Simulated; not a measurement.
**A series of single points on MoS2**

System: MoS2 (Cm, 9 atoms in the cell).
Method: DFT r2SCAN, scalar-relativistic, plane waves, PAW, no spin polarisation.

The 8 runs differ only in the geometry, by a strain of the cell at fixed fractional positions. Against run 5, the strain is εyy = −0.01 η, εyz = η and εzz = −0.01 η. The structure derives from a Materials Project entry.

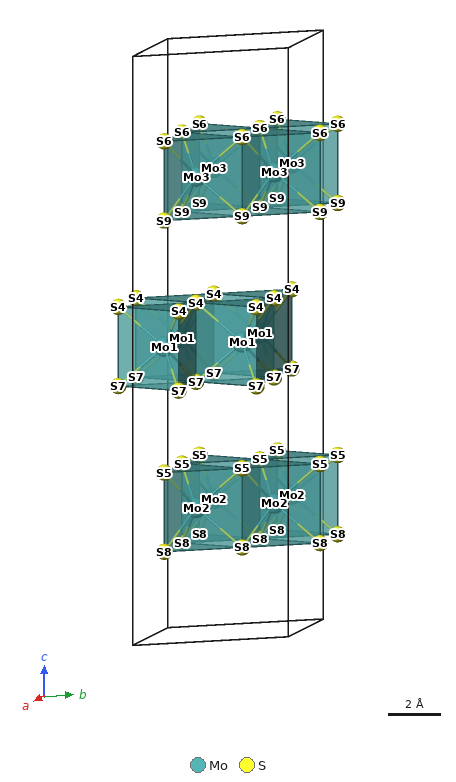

Figure 1. The structure of run 5 (polyhedral view of the 2 × 2 repeat of the cell, with the vacuum cut short, seen slightly off an axis; polyhedra are completed across the faces of the cell; atoms are numbered from 1 in the order of the input). An atom can appear more than once, as a periodic image.

**Input of run 5**
```yaml
crystal:
  lattice:
    - [3.1842713585, 0.0, 0.0]
    - [-1.5921356792, 2.757659889, 0.0310236738]
    - [0.0, 0.3197116581, 28.418814053]
  atoms:
    - { symbol: Mo, position: [0.6666666667, 0.3333333333, 0.0] }
    - { symbol: Mo, position: [0.3333333333, 0.6666666667, 0.7714360451] }
    - { symbol: Mo, position: [0.3333333333, 0.6666666667, 0.2285639549] }
    - { symbol: S, position: [0.3333333333, 0.6666666667, 0.0546374042] }
    - { symbol: S, position: [0.6666666667, 0.3333333333, 0.8260779181] }
    - { symbol: S, position: [0.6666666667, 0.3333333333, 0.283179604] }
    - { symbol: S, position: [0.3333333333, 0.6666666667, 0.9453625958] }
    - { symbol: S, position: [0.6666666667, 0.3333333333, 0.716820396] }
    - { symbol: S, position: [0.6666666667, 0.3333333333, 0.1739220819] }
basis:
  ecutwfc: 500
kpoints:
  mp_grid: { grid: [12, 12, 1] }
hamiltonian:
  xc: r2scan
scf:
  occupations: { method: gaussian, width: 0.05 }
output:
  forces: true
  stress: true
  eigenvalues: true
```

Command:
```bash
dft run input.yaml --threads 2 --pin off --max-ram 5120MiB --backend cpu --events-out ev --progress --plain --runs-dir out
```

Run 3 differs from it as follows:
```diff
-    - [-1.5921356792, 2.757659889, 0.0310236738]
-    - [0.0, 0.3197116581, 28.418814053]
+    - [-1.5921356792, 2.757659889, 0.0103412246]
+    - [0.0, 0.1065705527, 28.418814053]
```

**Results, with one run withheld**

```tsv
run	strain parameter η (%)	free energy per atom, from the lowest run given (meV)	pressure (GPa)	gap on the mesh (eV)
1	−4.1255	26.12	0.45	1.22
2	−2.6253	5.22	0.10	1.25
3	−0.7501	?	?	?
4	−0.3750	0.00	0.02	1.26
5	0.0000	2.17	0.05	1.25
6	0.7501	9.13	0.17	1.25
7	1.1251	13.92	0.25	1.24
8	1.5002	19.58	0.34	1.23
```

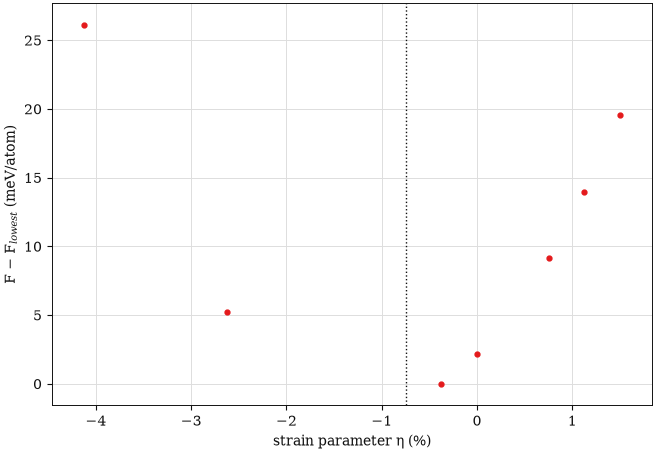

Figure 2. Free energy per atom of the runs given; the dotted line marks run 3.

Fit the runs given and predict run 3.

A cubic polynomial in the coordinate, fitted to the 7 runs given, misses them by under 0.01 meV per atom. With x = η + 0.5358, it reads F = −0.67071 + 3.6462 x + 3.0942 x² − 0.0001498 x³ (meV per atom). At run 3 it gives −1.31 meV per atom, and the run itself gives −1.30. The fit has its minimum at η = −1.1250 %. The gap on the mesh lies between 1.22 eV (run 1) and 1.26 eV (run 3); run 3 has 1.26 eV. These are gaps of this functional on this mesh, which can miss the band edges; they aren't the measured gap.

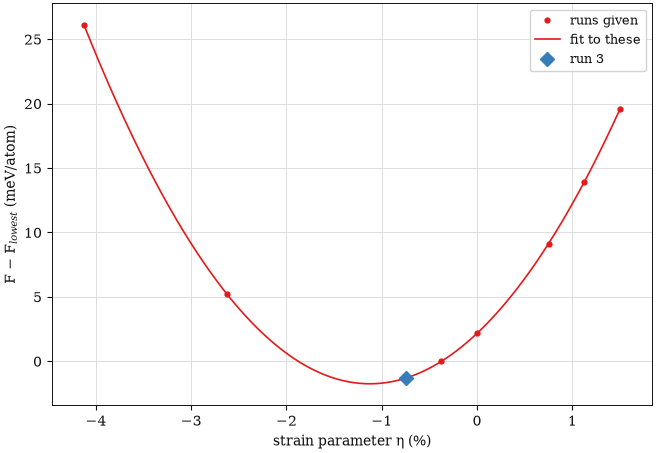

Figure 3. The fit and the withheld run.

**Output, shortened to warnings, some set-up lines, iterations and results (run 3)**
```
Basis set: ecut = 500 eV, 6313 PW (Γ), exchange–correlation on 96×96×864 points (64 copies of the dense FFT grid, shifted against one another)
Symmetry: 2 space group operations
k-points: 43 of 144 (time reversal used)
Initial density: superposition of atomic densities (neutral atoms: chi_scale 0, normalization atom), corrected by the library's trained network
[...]
SCF iter   1: F=—  HF=-20346.309339 eV  |F-HF|=—  |Δ(HF+E_count)|=         —  Δρ=7.98e-3  dr2=2.15e-1  dr2_τ=1.52e-1  ethr=1.77e-3  ⟨swp⟩=9.4  Hψ=9834  notcnv=0
SCF iter   2: F=—  HF=-20346.430749 eV  |F-HF|=—  |Δ(HF+E_count)|=   1.21e-1  Δρ=4.24e-3  dr2=2.64e-2  dr2_τ=8.35e-3  ethr=2.75e-4  ⟨swp⟩=3.7  Hψ=4463  notcnv=0  defer=115
SCF iter   3: F=—  HF=-20346.435575 eV  |F-HF|=—  |Δ(HF+E_count)|=   4.83e-3  Δρ=2.52e-3  dr2=7.74e-3  dr2_τ=6.92e-4  ethr=3.39e-5  ⟨swp⟩=2.0  Hψ=2795  notcnv=0  defer=115
SCF iter   4: F=—  HF=-20346.440035 eV  |F-HF|=—  |Δ(HF+E_count)|=   4.46e-3  Δρ=1.06e-3  dr2=2.52e-3  dr2_τ=1.17e-4  ethr=9.92e-6  ⟨swp⟩=2.3  Hψ=3210  notcnv=0  defer=115
SCF iter   5: F=—  HF=-20346.440964 eV  |F-HF|=—  |Δ(HF+E_count)|=   9.29e-4  Δρ=2.26e-4  dr2=8.59e-5  dr2_τ=7.75e-6  ethr=3.23e-6  ⟨swp⟩=2.3  Hψ=3143  notcnv=0  defer=115
SCF iter   6: F=—  HF=-20346.441271 eV  |F-HF|=—  |Δ(HF+E_count)|=   3.06e-4  Δρ=5.12e-5  dr2=1.04e-5  dr2_τ=2.92e-7  ethr=1.10e-7  ⟨swp⟩=2.4  Hψ=4085  notcnv=0  defer=115
SCF iter   7: F=—  HF=-20346.441277 eV  |F-HF|=—  |Δ(HF+E_count)|=   6.53e-6  Δρ=1.47e-5  dr2=1.65e-6  dr2_τ=1.04e-7  ethr=1.34e-8  ⟨swp⟩=2.2  Hψ=3276  notcnv=0  defer=115
SCF iter   8: F=—  HF=-20346.441278 eV  |F-HF|=—  |Δ(HF+E_count)|=   1.05e-7  Δρ=9.55e-6  dr2=5.55e-7  dr2_τ=4.94e-8  ethr=2.11e-9  ⟨swp⟩=2.3  Hψ=3234  notcnv=0  defer=115
SCF iter   9: F=-20346.441278 eV  HF=-20346.441278 eV  |F-HF|=1.20e-9  |Δ(HF+E_count)|=   4.30e-8  Δρ=2.16e-6  dr2=1.98e-8  dr2_τ=1.90e-9  ethr=1.28e-10  ⟨swp⟩=10.5  Hψ=10386 …
SCF 1 converged in 9 iterations: F = -20346.441278 eV  dr2 = 1.98e-8
SCF converged after 9 iterations
Free energy (F): -20346.441278 eV
Harris-Foulkes:  -20346.441278 eV  (|F-HF|=1.20e-9)
Internal energy: -20346.441278 eV  (E = F + TS)
E sigma→0 (E₀):  -20346.441278 eV
Fermi energy:    5.404594 eV
--- Per-component energies (eV) ---
  E_band       = -977.270952
  E_kinetic    = 1962.556196
  E_local      = -40456.431327  (includes V_loc(G=0)·N_el)
  E_nonlocal   = 595.181096
  E_hartree    = 19321.687461
  E_xc         = -1087.052571
  E_vxc        = -1337.192187  (∫ρ·V_xc dr)
  E_paw        = -13307.411951  (= ΣΔE_a)
  E_vpaw       = -462.318071  (= ΣTr[D̂ρ^β])
  E_aug_tail   = 0.000027  (compensation charges beyond the density's cutoff)
  E_vtau       = 77.549964  (kinetic-family band-sum trace: ∫τ·v_τ [+ j·A + Jᵃ·Aᵃ] dr)
  E_ewald      = 12626.352003
  E_core_change = -1.322212  (= ΣΔE_core)
  E_smearing   = -0.000000  (= −TS)
  E_closure    = 0.000000  (closes the sum)
  Σ components = -20346.441278   (vs F -20346.441278, Δ=0.00e0)
--- Forces (eV/Å), atoms counted from 1 ---
  atom   1  Mo     0.00000000     0.00201167    -0.00001523
  atom   2  Mo    -0.00000000    -0.00186828     0.00008492
  atom   3  Mo    -0.00000000    -0.00216406    -0.00005256
  atom   4  S     -0.00000000    -0.10956248     0.00142436
  atom   5  S     -0.00000000    -0.10756961     0.00104531
  atom   6  S     -0.00000000    -0.10941165     0.00093853
  atom   7  S      0.00000000     0.10746691    -0.00140923
  atom   8  S      0.00000000     0.11142846    -0.00095497
  atom   9  S      0.00000000     0.10966903    -0.00106541
  max |Σ_I F_I| component: 4.29e-6 eV/Å
--- Stress (GPa, compression-positive) ---
       -0.009380       0.000000      -0.000000
        0.000000      -0.005222      -0.669277
       -0.000000      -0.669277       0.003085
  P = ⅓ Tr σ = -0.0038 GPa (-0.038 kbar)
```

Time and hardware: 8 timed runs behind this (r2SCAN single point; inputs of 9 atoms) took 34 to 49 s of wall time each (median 40 s), on 2 threads of virtual AMD Turin (Zen 5). The hosts were shared, and the program was a development build.
